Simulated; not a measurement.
## Single-point calculation, with input and output: Tl11Br12 (charge −1) (part 2 of 2)

Tl11Br12 (defect cell, 23 atoms in the cell, total charge −1); DFT PBE+D3(BJ), scalar-relativistic, plane waves, PAW, no spin polarisation; cutoff 420 eV, 4×4×4 k-mesh, Gaussian smearing of 0.05 eV. The structure derives from an entry of the Crystallography Open Database. It belongs to a series of runs on one base structure; here: half-way along the straight path, unrelaxed.

Geometry of the input (Å; fractional positions):
```
7.9584  3.9792  3.9792
3.9792  -3.9792  7.9584
7.9584  -3.9792  -3.9792
Tl 0.4955  0.9886  0.4960
Tl 0.5738  0.3319  0.2460
Tl 0.2917  0.1667  0.1250
Tl 0.4194  0.6433  0.7579
Tl 0.7350  1.0120  0.7579
Tl 0.8483  0.3214  0.4921
Tl 0.9309  0.6561  0.2421
Tl 0.6524  0.6773  0.0079
Tl 1.0095  1.0014  0.0040
Tl 0.0878  0.3448  0.7540
Tl 0.1640  0.6901  0.4921
Br 0.3770  -0.0033  0.8704
Br 0.6309  -0.0033  0.1249
Br 0.7114  0.3332  0.8743
Br 0.4600  0.3332  0.6210
Br 0.5446  0.6633  0.3756
Br 0.8720  0.0001  0.3757
Br 0.9525  0.3366  0.1251
Br 0.0387  0.6701  0.8744
Br 0.7917  0.6667  0.6250
Br 0.1234  0.0001  0.6290
Br 0.2063  0.3366  0.3796
Br 0.2917  0.6667  0.1250
```

**The program's output, continued**
```
  k-point 0: bands = ["-9.3596", "-9.1767", "-9.1703", "-9.1476", "-8.8776", "-8.7385", "-8.7327", "-8.7317", "-8.7174", "-8.7111", "-8.7103", "-8.5396", "-5.5331", "-5.5097", "-5.4946", "-5.4913", "-5.4882", "-5.4833", "-5.4799", "-5.4613", "-5.4606", "-5.4577", "-5.4513", "-5.4494", "-5.4447", "-5.4435", "-5.4415", "-5.4391", "-5.4298", "-5.4259", "-5.4243", "-5.4241", "-5.4217", "-5.4159", "-5.4144", "-5.4130", "-5.4078", "-5.4050", "-5.4025", "-5.3984", "-5.3962", "-5.3938", "-5.3929", "-5.3865", "-5.3855", "-5.3843", "-5.3838", "-5.3818", "-5.3778", "-5.3747", "-5.3690", "-5.3596", "-5.3587", "-5.3322", "-5.3232", "-5.3193", "-5.3191", "-5.3178", "-5.3075", "-5.3042", "-5.3034", "-5.2937", "-5.1768", "-5.1569", "-5.1542", "-5.0877", "-5.0865", "-0.6685", "-0.4552", "-0.4515", "-0.3266", "-0.2917", "-0.2380", "-0.1940", "-0.1353", "-0.1203", "0.1578", "0.9320", "2.0157", "2.0760", "2.1119", "2.1783", "2.3677", "2.3800", "2.5259", "2.6079", "2.6837", "2.7447", "2.7678", "2.7764", "2.7865", "2.9169", "2.9880", "3.1089", "3.2049", "3.2827", "3.3919", "3.4097", "3.4565", "3.5348", "3.6034", "3.6491", "3.6724", "3.6989", "3.7072", "3.7192", "3.8085", "3.8353", "3.8494", "3.8531", "3.8897", "4.0274", "4.0419", "4.8375", "7.0588", "7.1114", "7.1389", "7.9701", "8.0046", "8.0157", "8.1994", "8.2029", "8.3460", "8.4480", "8.5027", "8.8455", "9.0001", "9.0367", "9.2851", "9.3505", "9.3915", "9.4976", "9.5073", "9.5785", "9.6305", "9.8241", "9.9669"]
  k-point 1: bands = ["-9.3493", "-9.1767", "-9.1730", "-9.1581", "-8.8708", "-8.7701", "-8.7322", "-8.7315", "-8.7170", "-8.7132", "-8.6684", "-8.5546", "-5.5288", "-5.5065", "-5.4984", "-5.4874", "-5.4855", "-5.4818", "-5.4726", "-5.4678", "-5.4670", "-5.4594", "-5.4556", "-5.4534", "-5.4455", "-5.4442", "-5.4383", "-5.4373", "-5.4326", "-5.4296", "-5.4255", "-5.4226", "-5.4200", "-5.4153", "-5.4127", "-5.4091", "-5.4072", "-5.4029", "-5.3996", "-5.3989", "-5.3967", "-5.3934", "-5.3916", "-5.3878", "-5.3859", "-5.3835", "-5.3816", "-5.3811", "-5.3781", "-5.3756", "-5.3711", "-5.3625", "-5.3557", "-5.3317", "-5.3238", "-5.3207", "-5.3188", "-5.3160", "-5.3094", "-5.3068", "-5.3059", "-5.2949", "-5.1775", "-5.1567", "-5.1543", "-5.0868", "-5.0834", "-0.6654", "-0.4883", "-0.4084", "-0.3777", "-0.3124", "-0.2416", "-0.1888", "-0.1507", "0.0148", "0.1673", "0.9152", "1.8582", "2.0637", "2.1556", "2.2974", "2.3497", "2.3749", "2.4810", "2.6040", "2.6826", "2.6997", "2.7394", "2.7716", "2.8718", "2.9063", "2.9534", "3.0762", "3.2042", "3.2642", "3.4193", "3.4566", "3.4998", "3.5231", "3.5708", "3.5996", "3.6618", "3.6772", "3.6963", "3.7164", "3.7706", "3.7904", "3.8148", "3.8692", "3.8738", "3.8996", "4.2896", "4.9025", "7.1932", "7.2661", "7.4737", "7.9394", "7.9752", "8.0564", "8.1417", "8.1846", "8.3197", "8.3616", "8.4583", "8.6354", "8.7360", "8.9504", "9.2367", "9.3017", "9.4652", "9.4689", "9.6096", "9.7414", "9.7698", "9.8720", "10.1181"]
  k-point 2: bands = ["-9.3374", "-9.1811", "-9.1756", "-9.1658", "-8.8624", "-8.7894", "-8.7321", "-8.7309", "-8.7171", "-8.7137", "-8.6324", "-8.5788", "-5.5218", "-5.5070", "-5.4990", "-5.4865", "-5.4825", "-5.4776", "-5.4762", "-5.4754", "-5.4664", "-5.4638", "-5.4530", "-5.4482", "-5.4471", "-5.4427", "-5.4403", "-5.4374", "-5.4366", "-5.4298", "-5.4241", "-5.4236", "-5.4180", "-5.4174", "-5.4158", "-5.4092", "-5.4054", "-5.4010", "-5.4007", "-5.3970", "-5.3963", "-5.3942", "-5.3879", "-5.3867", "-5.3844", "-5.3837", "-5.3807", "-5.3804", "-5.3770", "-5.3765", "-5.3710", "-5.3658", "-5.3542", "-5.3290", "-5.3241", "-5.3221", "-5.3175", "-5.3173", "-5.3144", "-5.3102", "-5.3053", "-5.2961", "-5.1782", "-5.1565", "-5.1543", "-5.0869", "-5.0795", "-0.6863", "-0.4272", "-0.4167", "-0.3491", "-0.3181", "-0.2898", "-0.2064", "-0.1804", "-0.0100", "0.3364", "0.8781", "1.8424", "2.1136", "2.1249", "2.2150", "2.2426", "2.2879", "2.5319", "2.6267", "2.6430", "2.7002", "2.7653", "2.7968", "2.8782", "2.9858", "3.0506", "3.1066", "3.1403", "3.1551", "3.2671", "3.4383", "3.4733", "3.5321", "3.5335", "3.6258", "3.6433", "3.6597", "3.7076", "3.7593", "3.8029", "3.8185", "3.8682", "3.8892", "3.8899", "4.0814", "4.1194", "4.9232", "7.5567", "7.5914", "7.6110", "7.7522", "7.7727", "7.8733", "8.0668", "8.2108", "8.3190", "8.3210", "8.5370", "8.8334", "8.8747", "8.9624", "9.1469", "9.1673", "9.3015", "9.3123", "9.6584", "9.7573", "9.8269", "9.9218", "9.9441"]
  k-point 35: bands = ["-9.3176", "-9.1996", "-9.1724", "-9.1649", "-8.8383", "-8.7941", "-8.7883", "-8.7315", "-8.7105", "-8.6556", "-8.6327", "-8.6182", "-5.5312", "-5.5131", "-5.4978", "-5.4760", "-5.4757", "-5.4690", "-5.4669", "-5.4629", "-5.4518", "-5.4497", "-5.4491", "-5.4478", "-5.4454", "-5.4437", "-5.4391", "-5.4359", "-5.4356", "-5.4299", "-5.4280", "-5.4263", "-5.4244", "-5.4190", "-5.4174", "-5.4151", "-5.4113", "-5.4103", "-5.4073", "-5.4041", "-5.4015", "-5.4015", "-5.4001", "-5.3966", "-5.3895", "-5.3879", "-5.3852", "-5.3809", "-5.3766", "-5.3755", "-5.3730", "-5.3585", "-5.3532", "-5.3233", "-5.3221", "-5.3175", "-5.3171", "-5.3139", "-5.3100", "-5.3096", "-5.3068", "-5.2899", "-5.1794", "-5.1570", "-5.1545", "-5.0863", "-5.0717", "-0.9655", "-0.4971", "-0.4396", "-0.4320", "-0.3740", "-0.1775", "-0.0235", "0.1116", "0.3573", "0.7092", "0.7639", "1.7507", "1.7658", "1.7937", "2.1219", "2.2476", "2.2675", "2.2841", "2.3940", "2.6644", "2.6652", "2.7277", "2.7377", "2.8451", "2.8694", "2.8798", "3.0133", "3.0615", "3.1548", "3.2322", "3.3560", "3.3682", "3.4196", "3.4917", "3.5526", "3.5843", "3.7524", "3.7931", "3.8250", "3.8714", "3.9444", "4.1268", "4.1420", "4.1932", "4.2887", "4.4899", "5.0711", "6.7494", "7.4650", "7.8665", "7.9404", "8.0768", "8.2410", "8.2747", "8.5205", "8.5765", "8.6322", "8.7513", "8.8240", "8.8311", "8.9569", "9.2261", "9.2502", "9.4264", "9.5123", "9.5958", "9.6163", "9.6977", "9.7401", "10.2070"]
```

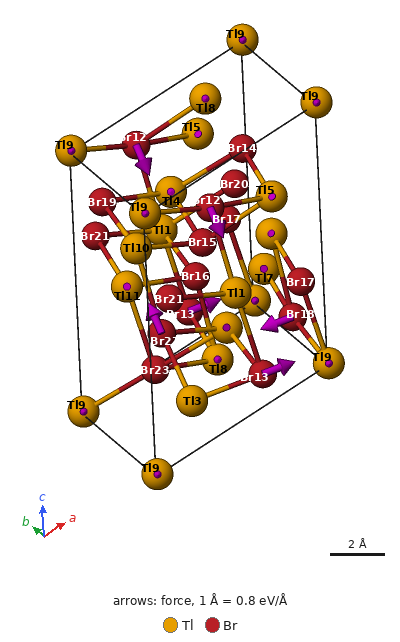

Figure 1. Forces on the atoms as pink arrows (ball-and-stick view of the cell of the calculation, seen slightly off an axis; atoms are numbered from 1 in the order of the input); the smallest are left out. The largest act on Br13, Br18 (1.07 eV/Å); Br12, Br22 (1.05 eV/Å). The geometry is not a stationary point of this energy.

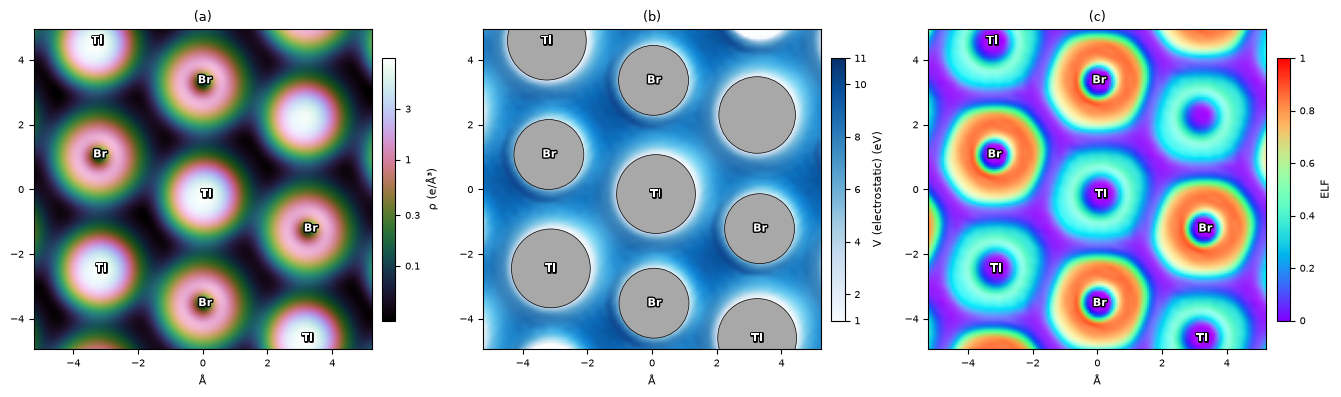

Figure 2. (a) valence electron density; (b) electrostatic potential energy of an electron; (c) electron localisation function on the (010) plane of the calculation cell. Grey discs, where drawn, cover atomic cores. The section cuts through Tl and Br sites. Away from the nuclei the density in this plane falls to 0.03 e/Å³ at its lowest. Outside the cores the potential energy rises away from the atoms and is highest about 1.9 Å from the nearest atoms; outside the discs it spans about 8 eV, and its zero is arbitrary. In a PAW calculation such maps are meaningful between the atoms, not at the nuclei.

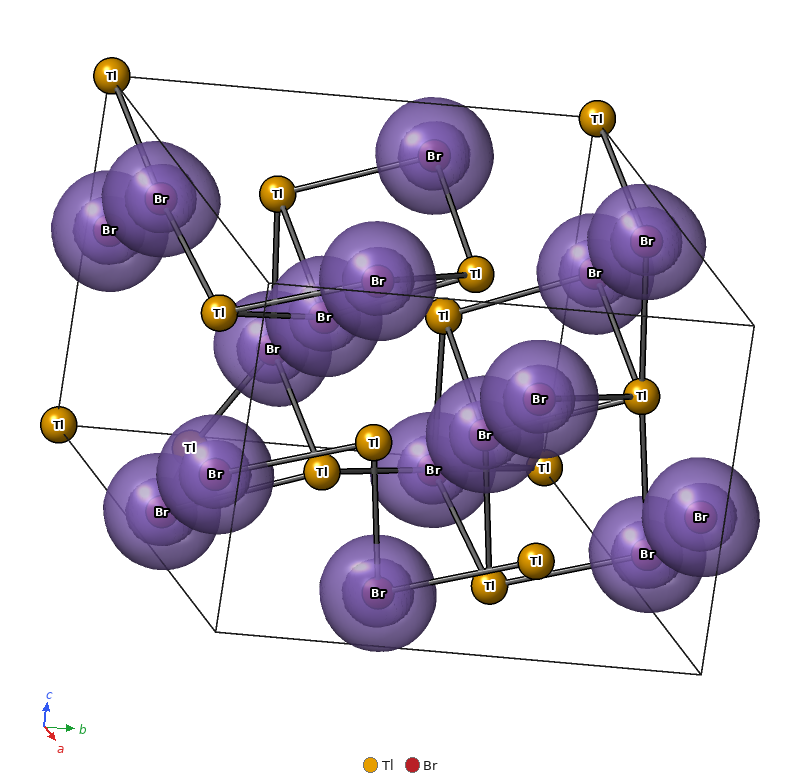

Figure 3. Isosurface of the electron localisation function at 0.8 (purple), seen at an oblique angle. Only the valence region is drawn (cores and ρ < 0.01 e/Å³ removed). Sticks mark near contacts. The outline is the calculation cell. Values along some short contacts: Tl–Br (2.86 Å): the ELF peaks at about 0.85 in the valence shell of Br, 0.9 Å from its nucleus, and drops to about 0.20 between the two atoms. Tl–Br (3.30 Å): the ELF peaks at about 0.90 in the valence shell of Br, 0.9 Å from its nucleus, and drops to about 0.10 between the two atoms (a largely ionic contact).

**Summary**

- outcome: converged
- electrons treated: 228
- free energy: −159302.6174 eV
- Fermi energy: 5.903 eV
- gap on the k-point mesh: 1.66 eV
- pressure: 0.73 GPa
- largest force (length of the vector): 1.071 eV/Å
- wall time: 49 s (CPU time 3.2 min)
- peak memory: 3.8 GiB

Notes on the run: the structure was made exactly symmetric. Spin–orbit coupling is left out, which matters for Tl.

Hardware: 4 threads of Intel Xeon 6975P-C (Granite Rapids). The host was shared with other jobs. The program was a development build.
